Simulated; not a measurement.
## C24H: geometry relaxation (part 3 of 3)

C24H (slab, 25 atoms in the cell); DFT PBE+D3(BJ), scalar-relativistic, plane waves, PAW, no spin polarisation; cutoff 420 eV, 6×6×1 k-mesh, Gaussian smearing of 0.1 eV. The structure derives from a Materials Project entry. The input holds or restrains some coordinates.

**Output, continued**
```
  k-point 6: bands = ["-17.4287", "-17.4088", "-17.2500", "-17.1964", "-17.1915", "-17.1487", "-17.0671", "-17.0640", "-17.0535", "-12.5472", "-12.2613", "-12.1823", "-12.1725", "-12.1411", "-12.1034", "-10.1704", "-10.1421", "-10.1087", "-8.4200", "-7.6016", "-7.3482", "-7.3471", "-7.3465", "-7.3050", "-7.3047", "-7.3047", "-7.1957", "-6.6480", "-6.2877", "-6.0164", "-5.9991", "-5.9948", "-5.9876", "-5.9857", "-5.9573", "-5.9572", "-5.9568", "-5.5210", "-5.4281", "-5.3190", "-4.9527", "-4.8437", "-4.4607", "-4.2757", "-4.2409", "-1.6326", "-0.0952", "0.3666", "0.3989", "0.4481", "0.8877", "2.9896", "5.6998", "5.7199", "5.7590", "6.3996", "6.5337", "6.6646", "6.6819", "6.6836", "6.6988", "6.7247", "6.7325", "6.9249", "6.9326", "6.9478", "7.0385", "7.0605", "7.0610", "7.9009", "7.9305", "7.9377", "8.1250", "8.1409"]
--- Relaxed structure (8 steps of the walk, 8 accepted, 0 SCFs on fresh bases) ---
  F+E_penalty+E_count = -6039.84054055 eV   max|allowed force component| = 1.130e-2 eV/Å
  atoms:
    - { symbol: C, position: [2.9605947322906685e-17, -3.848773152090961e-17, 0.3301718026] }
    - { symbol: C, position: [5.551115123125783e-17, 0.49999999999999994, 0.3301718026] }
    - { symbol: C, position: [0.5, -3.84877315209096e-17, 0.3301718026] }
    - { symbol: C, position: [0.5, 0.49999999999999994, 0.3301718026] }
    - { symbol: C, position: [0.1666666666666667, 0.33333333333333326, 0.3301718026] }
    - { symbol: C, position: [0.16666666666666677, 0.8333333333333335, 0.3301718026] }
    - { symbol: C, position: [0.6666666666666667, 0.33333333333333326, 0.3301718026] }
    - { symbol: C, position: [0.6666666666666667, 0.8333333333333334, 0.3301718026] }
    - { symbol: C, position: [4.781070719105375e-5, 2.390535359547358e-5, 0.4608452945318282] }
    - { symbol: C, position: [5.551115123125783e-17, 0.49999999999999994, 0.4608533353397879] }
    - { symbol: C, position: [0.49997609464640447, 2.390535359547357e-5, 0.4608452945318282] }
    - { symbol: C, position: [0.49997609464640447, 0.4999521892928089, 0.4608452945318282] }
    - { symbol: C, position: [0.3333333333333335, 0.16666666666666666, 0.46075333761363807] }
    - { symbol: C, position: [0.3332994024787367, 0.6666497012393682, 0.4608387123006923] }
    - { symbol: C, position: [0.8333502987606318, 0.16670059752126334, 0.4608387123006923] }
    - { symbol: C, position: [0.8333502987606316, 0.6666497012393683, 0.4608387123006923] }
    - { symbol: C, position: [0.006372990095396679, 0.0031864950476982864, 0.5898229119621059] }
    - { symbol: C, position: [5.551115123125783e-17, 0.49999999999999994, 0.591813184132483] }
    - { symbol: C, position: [0.49681350495230164, 0.003186495047698286, 0.5898229119621059] }
    - { symbol: C, position: [0.4968135049523017, 0.4936270099046033, 0.5898229119621059] }
    - { symbol: C, position: [0.1676628922563961, 0.33233710774360387, 0.5897263167823972] }
    - { symbol: C, position: [0.16766289225639616, 0.8353257845127923, 0.5897263167823972] }
    - { symbol: C, position: [0.6646742154872078, 0.33233710774360387, 0.5897263167823972] }
    - { symbol: C, position: [0.6666666666666667, 0.8333333333333334, 0.602060418600743] }
    - { symbol: H, position: [0.6666666666666667, 0.8333333333333334, 0.6460205854805436] }
```

**Trajectory as extended XYZ (Å, eV, eV/Å), 4 of the 8 frames kept, from step=1 to step=8**
```
25
Lattice="4.9299 0.0000 0.0000 -2.4650 4.2695 0.0000 0.0000 0.0000 25.7442" Properties=species:S:1:pos:R:3:forces:R:3 step=1 energy=-6038.98737
C     0.0000    0.0000    8.5000    0.0007   0.0004   0.0132
C    -1.2325    2.1347    8.5000    0.0000   0.0000   0.0132
C     2.4650    0.0000    8.5000   -0.0007   0.0004   0.0132
C     1.2325    2.1347    8.5000    0.0000  -0.0008   0.0132
C     0.0000    1.4232    8.5000    0.0004  -0.0002  -0.0107
C    -1.2325    3.5579    8.5000    0.0000   0.0004  -0.0107
C     2.4650    1.4232    8.5000   -0.0004  -0.0002  -0.0107
C     1.2325    3.5579    8.5000    0.0000   0.0000  -0.0096
C     0.0000    0.0000   11.8721    0.0122   0.0070   0.0001
C    -1.2325    2.1347   11.8721    0.0000   0.0000  -0.0026
C     2.4650    0.0000   11.8721   -0.0122   0.0070   0.0001
C     1.2325    2.1347   11.8721    0.0000  -0.0141   0.0001
C     1.2325    0.7116   11.8721    0.0000   0.0000   0.0066
C     0.0000    2.8463   11.8721   -0.0097  -0.0056   0.0102
C     3.6975    0.7116   11.8721    0.0000   0.0113   0.0102
C     2.4650    2.8463   11.8721    0.0097  -0.0056   0.0102
C     0.0000    0.0000   15.2442    2.5444   1.4690  -1.1751
C    -1.2325    2.1347   15.2442    0.0000   0.0000  -0.0618
C     2.4650    0.0000   15.2442   -2.5444   1.4690  -1.1751
C     1.2325    2.1347   15.2442    0.0000  -2.9380  -1.1751
C     0.0000    1.4232   15.2442    0.3788  -0.2187   0.0065
C    -1.2325    3.5579   15.2442    0.0000   0.4374   0.0065
C     2.4650    1.4232   15.2442   -0.3788  -0.2187   0.0065
C     1.2325    3.5579   15.2442    0.0000   0.0000   1.1655
H     1.2325    3.5579   16.3242    0.0000   0.0000   2.3607
25
Lattice="4.9299 0.0000 0.0000 -2.4650 4.2695 0.0000 0.0000 0.0000 25.7442" Properties=species:S:1:pos:R:3:forces:R:3 step=3 energy=-6039.79277
C     0.0000    0.0000    8.5000    0.0023   0.0013   0.0101
C    -1.2325    2.1347    8.5000    0.0000   0.0000   0.0095
C     2.4650    0.0000    8.5000   -0.0023   0.0013   0.0101
C     1.2325    2.1347    8.5000    0.0000  -0.0026   0.0101
C     0.0000    1.4232    8.5000    0.0006  -0.0003  -0.0068
C    -1.2325    3.5579    8.5000    0.0000   0.0006  -0.0068
C     2.4650    1.4232    8.5000   -0.0006  -0.0003  -0.0068
C     1.2325    3.5579    8.5000    0.0000   0.0000  -0.0049
C     0.0003    0.0002   11.8968   -0.0067  -0.0038  -0.0344
C    -1.2325    2.1347   11.8966    0.0000   0.0000  -0.0234
C     2.4647    0.0002   11.8968    0.0067  -0.0038  -0.0344
C     1.2325    2.1344   11.8968    0.0000   0.0077  -0.0344
C     1.2325    0.7116   11.8913    0.0000   0.0000   0.0014
C    -0.0002    2.8462   11.8953    0.0036   0.0021  -0.0107
C     3.6975    0.7118   11.8953    0.0000  -0.0041  -0.0107
C     2.4652    2.8462   11.8953   -0.0036   0.0021  -0.0107
C     0.0319    0.0184   15.1052   -0.7817  -0.4513   0.4553
C    -1.2325    2.1347   15.1787    0.0000   0.0000  -0.0402
C     2.4331    0.0184   15.1052    0.7817  -0.4513   0.4553
C     1.2325    2.0979   15.1052    0.0000   0.9026   0.4553
C     0.0084    1.4183   15.1131   -0.0988   0.0570  -0.0811
C    -1.2325    3.5676   15.1131    0.0000  -0.1140  -0.0811
C     2.4565    1.4183   15.1131    0.0988   0.0570  -0.0811
C     1.2325    3.5579   15.4750    0.0000   0.0000  -0.6916
H     1.2325    3.5579   16.6087    0.0000   0.0000  -0.2503
25
Lattice="4.9299 0.0000 0.0000 -2.4650 4.2695 0.0000 0.0000 0.0000 25.7442" Properties=species:S:1:pos:R:3:forces:R:3 step=6 energy=-6039.83924
C     0.0000    0.0000    8.5000    0.0010   0.0006   0.0060
C    -1.2325    2.1347    8.5000    0.0000   0.0000   0.0055
C     2.4650    0.0000    8.5000   -0.0010   0.0006   0.0060
C     1.2325    2.1347    8.5000    0.0000  -0.0011   0.0060
C     0.0000    1.4232    8.5000    0.0002  -0.0001  -0.0171
C    -1.2325    3.5579    8.5000    0.0000   0.0002  -0.0171
C     2.4650    1.4232    8.5000   -0.0002  -0.0001  -0.0171
C     1.2325    3.5579    8.5000    0.0000   0.0000  -0.0155
C     0.0001    0.0001   11.8431    0.0034   0.0020   0.0110
C    -1.2325    2.1347   11.8439    0.0000   0.0000   0.0041
C     2.4648    0.0001   11.8431   -0.0034   0.0020   0.0110
C     1.2325    2.1346   11.8431    0.0000  -0.0040   0.0110
C     1.2325    0.7116   11.8411    0.0000   0.0000   0.0087
C    -0.0001    2.8463   11.8432   -0.0030  -0.0017   0.0106
C     3.6975    0.7117   11.8432    0.0000   0.0035   0.0106
C     2.4651    2.8463   11.8432    0.0030  -0.0017   0.0106
C     0.0231    0.0134   15.1879    0.0453   0.0261  -0.0197
C    -1.2325    2.1347   15.2396    0.0000   0.0000  -0.0086
C     2.4418    0.0134   15.1879   -0.0453   0.0261  -0.0197
C     1.2325    2.1080   15.1879    0.0000  -0.0523  -0.0197
C     0.0068    1.4192   15.1858    0.0392  -0.0226  -0.0084
C    -1.2325    3.5658   15.1858    0.0000   0.0453  -0.0084
C     2.4581    1.4192   15.1858   -0.0392  -0.0226  -0.0084
C     1.2325    3.5579   15.4989    0.0000   0.0000   0.0837
H     1.2325    3.5579   16.6319    0.0000   0.0000  -0.0238
25
Lattice="4.9299 0.0000 0.0000 -2.4650 4.2695 0.0000 0.0000 0.0000 25.7442" Properties=species:S:1:pos:R:3:forces:R:3 step=8 energy=-6039.84054
C     0.0000    0.0000    8.5000    0.0010   0.0006   0.0085
C    -1.2325    2.1347    8.5000    0.0000   0.0000   0.0080
C     2.4650    0.0000    8.5000   -0.0010   0.0006   0.0085
C     1.2325    2.1347    8.5000    0.0000  -0.0011   0.0085
C     0.0000    1.4232    8.5000    0.0001  -0.0001  -0.0129
C    -1.2325    3.5579    8.5000    0.0000   0.0002  -0.0129
C     2.4650    1.4232    8.5000   -0.0001  -0.0001  -0.0129
C     1.2325    3.5579    8.5000    0.0000   0.0000  -0.0113
C     0.0002    0.0001   11.8641   -0.0003  -0.0002   0.0024
C    -1.2325    2.1347   11.8643    0.0000   0.0000   0.0035
C     2.4648    0.0001   11.8641    0.0003  -0.0002   0.0024
C     1.2325    2.1345   11.8641    0.0000   0.0003   0.0024
C     1.2325    0.7116   11.8617    0.0000   0.0000   0.0019
C    -0.0001    2.8462   11.8639    0.0002   0.0001   0.0027
C     3.6975    0.7117   11.8639    0.0000  -0.0003   0.0027
C     2.4651    2.8462   11.8639   -0.0002   0.0001   0.0027
C     0.0236    0.0136   15.1845    0.0031   0.0018  -0.0010
C    -1.2325    2.1347   15.2357    0.0000   0.0000  -0.0014
C     2.4414    0.0136   15.1845   -0.0031   0.0018  -0.0010
C     1.2325    2.1075   15.1845    0.0000  -0.0036  -0.0010
C     0.0074    1.4189   15.1820   -0.0020   0.0011  -0.0008
C    -1.2325    3.5664   15.1820    0.0000  -0.0023  -0.0008
C     2.4576    1.4189   15.1820    0.0020   0.0011  -0.0008
C     1.2325    3.5579   15.4995    0.0000   0.0000   0.0113
H     1.2325    3.5579   16.6313    0.0000   0.0000  -0.0087
```

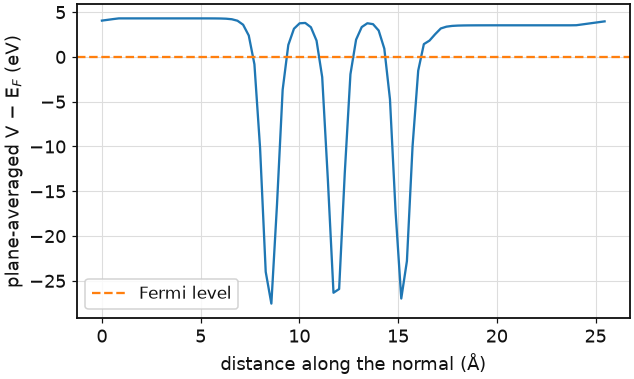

Figure 1. Plane average of the electrostatic potential energy of an electron across the cell, from the Fermi level. The vacuum level lies 3.52 eV above the Fermi level on the upper side and 4.29 eV on the lower.

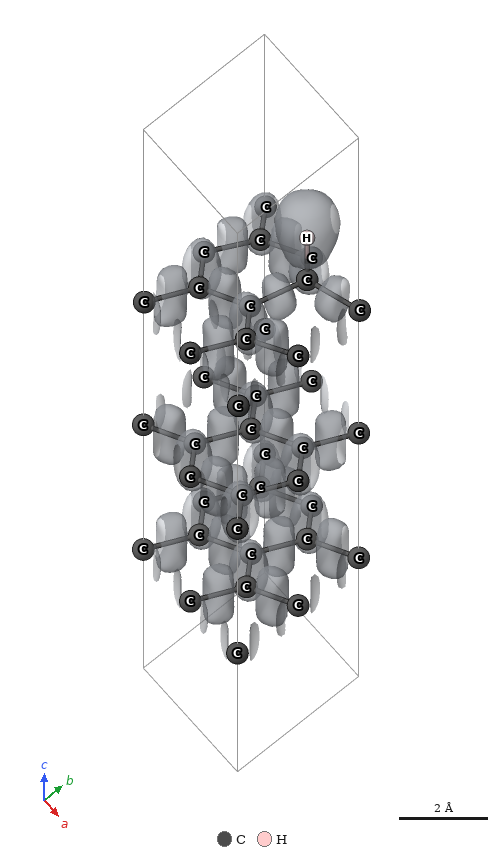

Figure 2. Isosurface of the ELF at 0.75 (grey), seen at an oblique angle. Core shells and regions of very low density are left out. Sticks mark near contacts. Along the contacts the grid gives the following. C–C (1.41 Å): the ELF peaks at about 0.95 between the atoms (a covalent bond). The fields are those of the smooth PAW valence density.

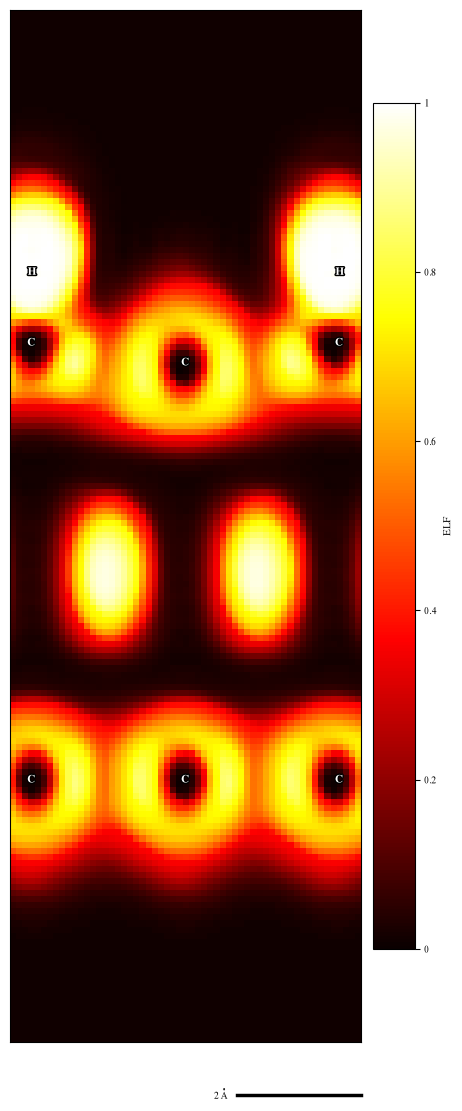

Figure 3. ELF on the (100) plane of the calculation cell, a cut from vacuum to vacuum.

**Summary**

```csv
quantity,value
outcome,converged under the restraints of the input
electrons treated,97
free energy,−6039.8405 eV
"work function, top face",3.52 eV
"work function, bottom face",4.29 eV
Fermi energy,0.435 eV
gap on the k-point mesh,none (metallic)
final volume,541.87 Å³
work function (upper face),3.52 eV
"largest force (length of the vector) at the end, held atoms and coordinates included",0.013 eV/Å
wall time,92 s (CPU time 3 min)
peak memory,0.99 GiB
```

**Notes**

The program warns: the exchange-correlation potential is rough where the density is thin.
